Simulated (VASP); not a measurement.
**Geometry relaxation of InTe (part 1 of 3)**

System: InTe (I4/mcm, 8 atoms in the cell).
Method: Kohn-Sham DFT of a periodic cell, PBE, VASP PAW PBE potentials, recommended, no spin polarisation (VASP 6.6.1).

The structure derives from a Materials Project entry.

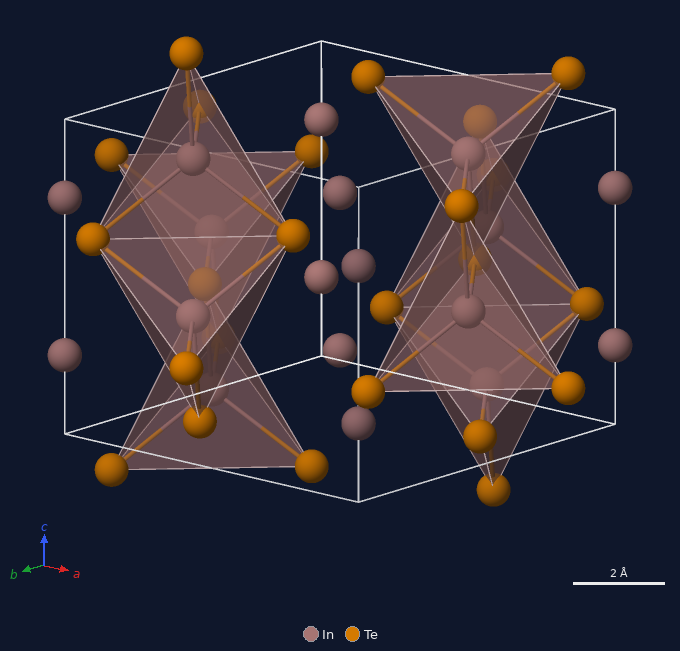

Figure 1. The input geometry (polyhedral view of the cell 2 times as large as that of the calculation, set on its symmetry axes, seen at an oblique angle; polyhedra are completed across the faces of the cell).

INCAR:
```
PREC = Accurate
ENCUT = 600
EDIFF = 1E-7
ISMEAR = 0
SIGMA = 0.03
LREAL = F
LASPH = T
NELM = 80
ALGO = Normal
ISIF = 3
LWAVE = F
LCHARG = F
GGA = PE
IBRION = 2
NSW = 90
EDIFFG = -0.005
KPAR = 2
```

KPOINTS:
```
regular mesh
0
Gamma
  6 6 6
```

POSCAR:
```
InTe                                    
1.0
   -4.3146779850      4.3146779850      3.6139562185
    4.3146779850     -4.3146779850      3.6139562185
    4.3146779850      4.3146779850     -3.6139562185
  In              Te            
     4     4
Direct
     0.7500000000000000    0.7500000000000000    0.0000000000000000
     0.2500000000000000    0.2500000000000000    0.0000000000000000
     0.2500000000000000    0.7500000000000000    0.5000000000000000
     0.7500000000000000    0.2500000000000000    0.5000000000000000
     0.6818229982148380    0.1818230082148389    0.8636460064296839
     0.1818230082148389    0.3181769917851612    0.5000000000000000
     0.8181770017851620    0.6818229982148380    0.5000000000000000
     0.3181769917851612    0.8181770017851620    0.1363539935703159
```

Run on 2 threads of AMD EPYC (Zen 3), 1656 GiB of memory available, shared host.

Command:
```bash
cat potpaw_PBE.64/In_d/POTCAR potpaw_PBE.64/Te/POTCAR > POTCAR
mpirun -np 2 vasp_std > vasp.out
```

OSZICAR:
```
N       E                     dE             d eps       ncg     rms          rms(c)
DAV:   1     0.746897322283E+03    0.74690E+03   -0.35601E+04  2700   0.196E+03
DAV:   2     0.800841563557E+02   -0.66681E+03   -0.65455E+03  2708   0.484E+02
DAV:   3    -0.190971270594E+02   -0.99181E+02   -0.95867E+02  3278   0.192E+02
DAV:   4    -0.253042369215E+02   -0.62071E+01   -0.61652E+01  3256   0.456E+01
DAV:   5    -0.255911508768E+02   -0.28691E+00   -0.28670E+00  3929   0.968E+00    0.963E+00
DAV:   6    -0.251715117944E+02    0.41964E+00   -0.88766E-01  3701   0.812E+00    0.616E+00
DAV:   7    -0.251390985461E+02    0.32413E-01   -0.57565E-01  3811   0.356E+00    0.106E+00
DAV:   8    -0.251330325504E+02    0.60660E-02   -0.77191E-02  3445   0.203E+00    0.969E-01
DAV:   9    -0.251338694657E+02   -0.83692E-03   -0.76104E-03  3576   0.441E-01    0.301E-01
DAV:  10    -0.251340185401E+02   -0.14907E-03   -0.59325E-04  3979   0.127E-01    0.211E-01
DAV:  11    -0.251340966351E+02   -0.78095E-04   -0.14230E-04  3270   0.105E-01    0.611E-02
DAV:  12    -0.251341002820E+02   -0.36469E-05   -0.24229E-05  3708   0.433E-02    0.148E-02
DAV:  13    -0.251340997501E+02    0.53189E-06   -0.34549E-06  3510   0.910E-03    0.702E-03
DAV:  14    -0.251340996574E+02    0.92713E-07   -0.77573E-07  3058   0.374E-03
   1 F= -.25134100E+02 E0= -.25133965E+02  d E =-.251341E+02
       N       E                     dE             d eps       ncg     rms          rms(c)
DAV:   1    -0.251347008851E+02   -0.60113E-03   -0.16394E-02  3474   0.133E+00    0.153E-01
DAV:   2    -0.251342216745E+02    0.47921E-03   -0.11877E-03  3489   0.402E-01    0.587E-02
DAV:   3    -0.251341338532E+02    0.87821E-04   -0.25596E-04  3672   0.164E-01    0.262E-02
DAV:   4    -0.251341332062E+02    0.64702E-06   -0.11554E-05  3261   0.189E-02    0.133E-02
DAV:   5    -0.251341347993E+02   -0.15931E-05   -0.23410E-06  3734   0.124E-02    0.671E-03
DAV:   6    -0.251341359782E+02   -0.11789E-05   -0.51606E-07  2964   0.471E-03    0.218E-03
DAV:   7    -0.251341360015E+02   -0.23324E-07   -0.39791E-08  1690   0.191E-03
   2 F= -.25134136E+02 E0= -.25133999E+02  d E =-.363441E-04
       N       E                     dE             d eps       ncg     rms          rms(c)
DAV:   1    -0.251341410945E+02   -0.51163E-05   -0.14306E-04  3474   0.124E-01    0.141E-02
DAV:   2    -0.251341362162E+02    0.48783E-05   -0.10276E-05  3494   0.376E-02    0.535E-03
DAV:   3    -0.251341356724E+02    0.54371E-06   -0.22681E-06  3489   0.155E-02    0.250E-03
DAV:   4    -0.251341360232E+02   -0.35075E-06   -0.83955E-08  1680   0.175E-03    0.128E-03
DAV:   5    -0.251341363756E+02   -0.35238E-06   -0.32863E-08  1660   0.118E-03    0.427E-04
DAV:   6    -0.251341364746E+02   -0.99055E-07   -0.13205E-08  1620   0.916E-04
   3 F= -.25134136E+02 E0= -.25134000E+02  d E =-.368173E-04
       N       E                     dE             d eps       ncg     rms          rms(c)
DAV:   1    -0.251342219746E+02   -0.85599E-04   -0.30610E-03  3463   0.321E-01    0.491E-02
DAV:   2    -0.251341802535E+02    0.41721E-04   -0.59917E-05  3999   0.550E-02    0.295E-02
DAV:   3    -0.251341566044E+02    0.23649E-04   -0.18608E-05  3311   0.272E-02    0.954E-03
DAV:   4    -0.251341547495E+02    0.18548E-05   -0.59074E-06  3521   0.137E-02    0.656E-03
DAV:   5    -0.251341546206E+02    0.12899E-06   -0.53022E-07  3346   0.476E-03    0.169E-03
DAV:   6    -0.251341546303E+02   -0.97225E-08   -0.35408E-08  1670   0.116E-03
   4 F= -.25134155E+02 E0= -.25134017E+02  d E =-.181557E-04
```

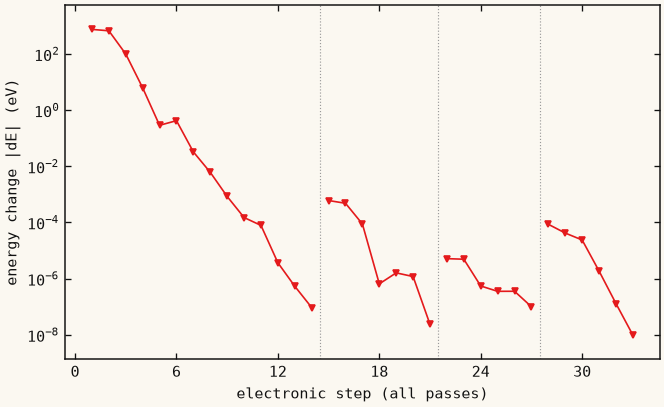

Figure 2. Convergence of the self-consistent field: energy change |dE| against the electronic step. Each stretch between dotted lines is the SCF of one geometry step of a relaxation. The 4 ionic steps take 6 to 14 electronic steps each.

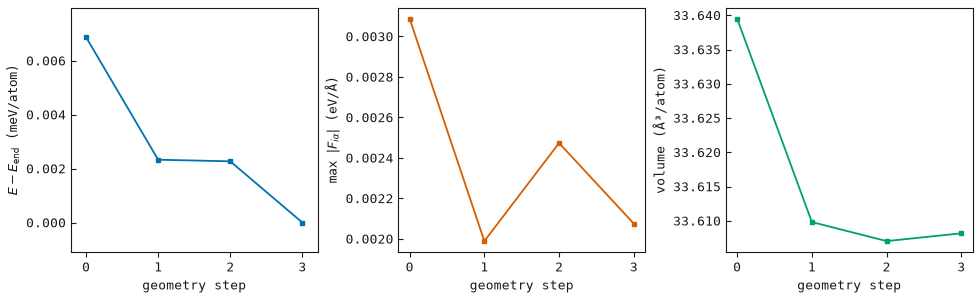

Figure 3. Progress of the relaxation, step by step (steps are counted from 0). The atoms keep their places relative to the cell (all moves are under 0.005 Å). Cell: a = b 8.629 → 8.624 Å (−0.1 %), c 7.228 → 7.231 Å (0.0 %). Volume −0.1 %. The space group stays I4/mcm (No. 140). The energy falls by next to nothing (0.0 meV per atom) in 3 geometry steps. Largest force component: 0.0031 eV/Å at the start, 0.0021 eV/Å at the end. (Atoms are counted from 1 in the order of the input.)

Parts of OUTCAR:
```
PREC = Accurate
   ENCUT = 600
   EDIFF = 1E-7
   ISMEAR = 0
   LREAL = F
   LASPH = T
   NELM = 80
   ISIF = 3
   GGA = PE
   IBRION = 2
   NSW = 90
   EDIFFG = -0.005

 ion  position               nearest neighbor table
   1  0.750  0.750  0.000-   2 3.61   2 3.61   5 3.64   8 3.64   6 3.64   6 3.64   7 3.64   7 3.64
                             5 3.64   8 3.64
   2  0.250  0.250  0.000-   1 3.61   1 3.61   8 3.64   5 3.64   6 3.64   6 3.64   7 3.64   7 3.64
                             5 3.64   8 3.64
   3  0.250  0.750  0.500-   7 2.86   5 2.86   8 2.86   6 2.86   4 3.61   4 3.61
   4  0.750  0.250  0.500-   7 2.86   5 2.86   8 2.86   6 2.86   3 3.61   3 3.61
   5  0.682  0.182  0.864-   3 2.86   4 2.86   1 3.64   2 3.64   2 3.64   1 3.64
   6  0.182  0.318  0.500-   3 2.86   4 2.86   1 3.64   2 3.64   2 3.64   1 3.64
   7  0.818  0.682  0.500-   3 2.86   4 2.86   2 3.64   1 3.64   1 3.64   2 3.64
   8  0.318  0.818  0.136-   3 2.86   4 2.86   1 3.64   2 3.64   2 3.64   1 3.64

  LATTYP: Found a body centered tetragonal cell.
 ALAT       =     8.6293559700
 C/A-ratio  =     0.8375958139

  Lattice vectors:

 A1 = (  -4.3146779850,   4.3146779850,   3.6139562185)
 A2 = (   4.3146779850,  -4.3146779850,   3.6139562185)
 A3 = (   4.3146779850,   4.3146779850,  -3.6139562185)

Analysis of symmetry for initial positions (statically):
=====================================================================
 Subroutine PRICEL returns:
 Original cell was already a primitive cell.

 Routine SETGRP: Setting up the symmetry group for a
 body centered tetragonal supercell.

 Subroutine GETGRP returns: Found 16 space group operations
 (whereof  8 operations were pure point group operations)
 out of a pool of 16 trial point group operations.

The static configuration has the point symmetry C_4h.
 The point group associated with its full space group is D_4h.

Analysis of symmetry for dynamics (positions and initial velocities):
=====================================================================
 Subroutine PRICEL returns:
 Original cell was already a primitive cell.

 Routine SETGRP: Setting up the symmetry group for a
 body centered tetragonal supercell.

 Subroutine GETGRP returns: Found 16 space group operations
 (whereof  8 operations were pure point group operations)
 out of a pool of 16 trial point group operations.

The dynamic configuration has the point symmetry C_4h.
 The point group associated with its full space group is D_4h.

 Subroutine INISYM returns: Found 16 space group operations
 (whereof  8 operations are pure point group operations),
 and found     1 'primitive' translations

----------------------------------------------------------------------------------------

                                     Primitive cell

  volume of cell :     269.1161

  direct lattice vectors                    reciprocal lattice vectors
    -4.314677985  4.314677985  3.613956218     0.000000000  0.115883503  0.138352534
     4.314677985 -4.314677985  3.613956218     0.115883503  0.000000000  0.138352534
     4.314677985  4.314677985 -3.613956218     0.115883503  0.115883503  0.000000000

  length of vectors
     7.091796090  7.091796090  7.091796090     0.180472740  0.180472740  0.163884022

  position of ions in fractional coordinates (direct lattice)
     0.750000000  0.750000000  0.000000000
     0.250000000  0.250000000  0.000000000
     0.250000000  0.750000000  0.500000000
     0.750000000  0.250000000  0.500000000
     0.681822998  0.181823008  0.863646006
     0.181823008  0.318176992  0.500000000
     0.818177002  0.681822998  0.500000000
     0.318176992  0.818177002  0.136353994

  ion indices of the primitive-cell ions
   primitive index   ion index
                 1           1
                 2           2
                 3           3
                 4           4
                 5           5
                 6           6
                 7           7
                 8           8

----------------------------------------------------------------------------------------

 KPOINTS: regular mesh

Automatic generation of k-mesh.
 Grid dimensions read from file:
 generate k-points for:    6    6    6

 Generating k-lattice:

  Cartesian coordinates                     Fractional coordinates (reciprocal lattice)
     0.000000000  0.019313917  0.023058756     0.166666667 -0.000000000  0.000000000
     0.019313917  0.000000000  0.023058756    -0.000000000  0.166666667  0.000000000
     0.019313917  0.019313917  0.000000000     0.000000000  0.000000000  0.166666667

  Length of vectors
     0.030078790  0.030078790  0.027314004

  Shift w.r.t. Gamma in fractional coordinates (k-lattice)
     0.000000000  0.000000000  0.000000000

 Subroutine IBZKPT returns following result:
 ===========================================

 Found     30 irreducible k-points:

 Following reciprocal coordinates:
            Coordinates               Weight
  0.000000  0.000000  0.000000      1.000000
  0.166667 -0.000000  0.000000      8.000000
  0.333333 -0.000000  0.000000      8.000000
  0.500000 -0.000000  0.000000      4.000000
  0.166667  0.166667  0.000000      8.000000
  0.333333  0.166667  0.000000     16.000000
  0.500000  0.166667  0.000000     16.000000
 -0.333333  0.166667 -0.000000     16.000000
 -0.166667  0.166667  0.000000      4.000000
  0.333333  0.333333  0.000000      8.000000
  0.500000  0.333333  0.000000     16.000000
 -0.333333  0.333333  0.000000      4.000000
  0.500000  0.500000  0.000000      2.000000
  0.166667  0.166667  0.166667      8.000000
  0.333333  0.166667  0.166667      8.000000
 -0.166667  0.166667  0.166667      4.000000
  0.333333  0.333333  0.166667      4.000000
 -0.333333  0.333333  0.166667      8.000000
 -0.166667  0.333333  0.166667      8.000000
  0.500000  0.500000  0.166667      4.000000
 -0.333333  0.500000  0.166667     16.000000
 -0.166667  0.500000  0.166667      8.000000
 -0.333333 -0.333333  0.166667      8.000000
 -0.166667 -0.333333  0.166667      8.000000
 [... further k-points ...]
   k-points           NKPTS =     30   k-points in BZ     NKDIM =     30   number of bands    NBANDS=     45
   number of dos      NEDOS =    301   number of ions     NIONS =      8
   total plane-waves  NPLWV = 216000
   dimension x,y,z NGX =    60 NGY =   60 NGZ =   60
   dimension x,y,z NGXF=   120 NGYF=  120 NGZF=  120
   ions per type =               4   4
   NGX,Y,Z   is equivalent  to a cutoff of  14.07, 14.07, 14.07 a.u.
   NGXF,Y,Z  is equivalent  to a cutoff of  28.13, 28.13, 28.13 a.u.
 SYSTEM =  unknown system
   PREC   = accura    normal or accurate (medium, high low for compatibility)
   ISTART =      0    job   : 0-new  1-cont  2-samecut
   ICHARG =      2    charge: 1-file 2-atom 10-const
   ISPIN  =      1    spin polarized calculation?
   LNONCOLLINEAR =      F non collinear calculations
   LSORBIT =      F    spin-orbit coupling
   LASPH  =      T    aspherical Exc in radial PAW
   ENCUT  =  600.0 eV  44.10 Ry    6.64 a.u.  14.16 14.16 14.16*2*pi/ulx,y,z
   NELM   =     80;   NELMIN=  2; NELMDL= -5     # of ELM steps
   EDIFF  = 0.1E-06   stopping-criterion for ELM
   LREAL  =      F    real-space projection
   EDIFFG = -.5E-02   stopping-criterion for IOM
   NSW    =     90    number of steps for IOM
   IBRION =      2    ionic relax: 0-MD 1-quasi-New 2-CG
   NFREE  =      1    steps in history (QN), initial steepest desc. (CG)
   ISIF   =      3    stress and relaxation
   ISYM   =      2    0-nonsym 1-usesym 2-fastsym
   POTIM  = 0.5000    time-step for ionic-motion
   TEBEG  =    0.0;   TEEND  =   0.0 temperature during run
   PSTRESS=    0.0 pullay stress
   NELECT =      76.0000    total number of electrons
   NUPDOWN=      -1.0000    fix difference up-down
   EMIN   =  10.00;   EMAX   =-10.00  energy-range for DOS
   EFERMI =   0.00;   METHOD = LEGACY
   ISMEAR =     0;   SIGMA  =   0.03  broadening in eV -4-tet -1-fermi 0-gaus
   EFERMI_NEDOS =   21; number of points for ismear=-14 and -15
   IALGO  =     38    algorithm
   IMIX   =      4    mixing-type and parameters
     AMIX     =   0.40;   BMIX     =  1.00
     AMIX_MAG =   1.60;   BMIX_MAG =  1.00
  volume/ion in A,a.u.               =      33.64       227.01
  Fermi-wavevector in a.u.,A,eV,Ry     =   1.074071  2.029699 15.696056  1.153628
  Thomas-Fermi vector in A             =   2.209888
   LORBIT       =      0    0 simple, 1 ext, 2 COOP (PROOUT), +10 PAW based schemes
   GGA     = PE    functional components
   LHFCALC =     F    Hartree Fock is set to
   AEXX    =    0.0000 exact exchange contribution
   IVDW    =     0    specifies the selected vdW correction
   LEPSILON=     F    determine dielectric tensor
   LRPA    =     F    only Hartree local field effects (RPA)
 conjugate gradient relaxation of ions
 non-spin polarized calculation
 Gauss-broadening in eV      SIGMA  =   0.03
  energy-cutoff  :      600.00
  volume of cell :      269.12
 maximum number of plane-waves:      9066
 NGX is ok and might be reduce to    60
   NGX = 29   NGY = 29   NGZ = 29

--------------------------------------- Ionic step        1  -------------------------------------------

 number of electron      76.0000021 magnetization

 Free energy of the ion-electron system (eV)
  ---------------------------------------------------
  ext. energy  EPLUGINS =         0.00000000
  ---------------------------------------------------
  free energy    TOTEN  =       -25.13409966 eV

  energy without entropy =      -25.13382959  energy(sigma->0) =      -25.13396462

------------------------ aborting loop because EDIFF is reached ----------------------------------------

  FORCE on cell =-STRESS in cart. coord.  units (eV):
  Direction    XX          YY          ZZ          XY          YZ          ZX
  --------------------------------------------------------------------------------------
  -------------------------------------------------------------------------------------
  Total       -0.0744127     -0.0744127      0.0024235      0.0000000     -0.0000000      0.0000000
  in kB       -0.4430144     -0.4430144      0.0144284      0.0000000     -0.0000000      0.0000000
  external PRESSURE =      -0.2905335 kB  Pullay stress =       0.0000000 kB

 VOLUME and BASIS-vectors are now :
 -----------------------------------------------------------------------------
  energy-cutoff  :      600.00
  volume of cell :      269.12
      direct lattice vectors                 reciprocal lattice vectors
    -4.314677985  4.314677985  3.613956218     0.000000000  0.115883503  0.138352534
     4.314677985 -4.314677985  3.613956218     0.115883503  0.000000000  0.138352534
     4.314677985  4.314677985 -3.613956218     0.115883503  0.115883503  0.000000000

 POSITION                                       TOTAL-FORCE (eV/Angst)
 -----------------------------------------------------------------------------------
      0.00000      0.00000      5.42093         0.000000      0.000000     -0.000000
      0.00000      0.00000      1.80698        -0.000000      0.000000     -0.000000
      4.31468     -0.00000      1.80698        -0.000000      0.000000     -0.000000
     -0.00000      4.31468      1.80698         0.000000     -0.000000     -0.000000
      1.56902      5.88369      0.00000        -0.003088     -0.003088      0.000000
      2.74566      1.56902     -0.00000         0.003088     -0.003088     -0.000000
      1.56902      2.74566      3.61396        -0.003088      0.003088     -0.000000
      2.74566     -1.56902      3.61396         0.003088      0.003088     -0.000000
 -----------------------------------------------------------------------------------
    total drift:                               -0.000007      0.000007      0.000000

  FREE ENERGIE OF THE ION-ELECTRON SYSTEM (eV)
  ---------------------------------------------------
  free  energy   TOTEN  =       -25.1340996574 eV

  energy  without entropy=      -25.1338295904  energy(sigma->0) =      -25.13396462

--------------------------------------- Ionic step        2  -------------------------------------------

 number of electron      76.0000022 magnetization

------------------------ aborting loop because EDIFF is reached ----------------------------------------
```

Cost: the PBE cell relaxation behind this (8 atoms in its input) took 17 min (wall time) on 2 MPI ranks of AMD EPYC 7R13 (Zen 3). The machine was shared, so the time is rough.
